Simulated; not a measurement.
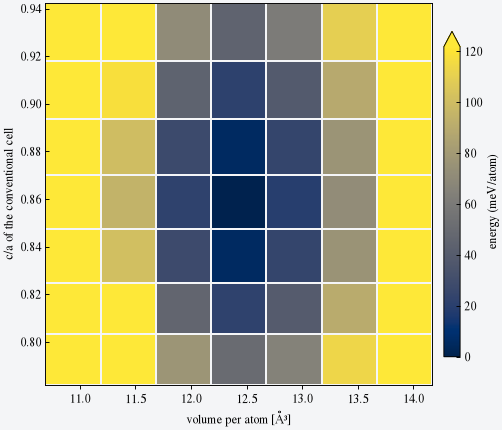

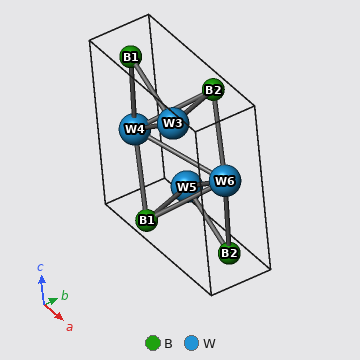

Energy landscape of BW₂ (I4/mcm, No. 140; 6 atoms in the cell). 
- The energy is mapped over volume and the cell's shape.
- First axis: volume per atom. Second axis: c/a of the conventional cell.
- Nothing is relaxed (fractional coordinates fixed).
- Grid: 7 × 7 points.
- Points are written as (first, second).
- Energies: meV/atom, counted from the lowest grid point.
- These are results of an electronic-structure code, DFT PBE, scalar-relativistic, plane waves, PAW, not measurements. Settings: cutoff 520 eV, k-mesh 12×12×12, gaussian smearing 0.15 eV, no spin polarisation.

In the figure: one coloured cell a grid point, one colour for all values above the top of the scale. The second picture is the structure at the lowest point

Q: What does the map say about the system?

A: The lowest grid point is at (12.43 Å³, 0.858). No other kind of well shows on this grid. The highest grid point, (10.94 Å³, 0.792), lies 295 meV/atom above the lowest. Round the minimum the two coordinates are nearly uncoupled.

Grid values (meV/atom):

```
c/a of the conventional cell ↓, volume per atom →  10.94  11.44  11.93  12.43  12.93  13.42  13.92
                                            0.930    284    146     71     45     61    109    185
                                            0.906    253    118     44     21     38     89    167
                                            0.882    234    100     27      5     24     76    155
                                            0.858    229     94     22      0     19     72    151
                                            0.836    236    101     28      5     24     76    155
                                            0.814    259    122     47     22     39     90    168
                                            0.792    295    155     77     50     65    114    190
```

The input of one point:

```yaml
crystal:
  lattice:
    - [-2.7899676695, 2.7899676695, 2.3951626327]
    - [2.7899676695, -2.7899676695, 2.3951626327]
    - [2.7899676695, 2.7899676695, -2.3951626327]
  atoms:
    - { symbol: B, position: [0.25, 0.25, 0.0] }
    - { symbol: B, position: [0.75, 0.75, 0.0] }
    - { symbol: W, position: [0.6701260166, 0.1701260166, 0.8402520333] }
    - { symbol: W, position: [0.1701260166, 0.3298739834, 0.5] }
    - { symbol: W, position: [0.3298739834, 0.8298739834, 0.1597479667] }
    - { symbol: W, position: [0.8298739834, 0.6701260166, 0.5] }
basis:
  ecutwfc: 520.0
kpoints:
  mp_grid: { grid: [12, 12, 12] }
hamiltonian:
  xc: pbe
  pseudopotentials: { kind: paw }
scf:
  occupations: { method: gaussian, width: 0.15 }
output:
  forces: true
  stress: true
  eigenvalues: true
  write_density: true
  write_potential: true
  elf: true
  volumetric_format: npy
```

The whole map (49 points run) took 13 min on 4 threads of Arm Neoverse N1, on a shared host.
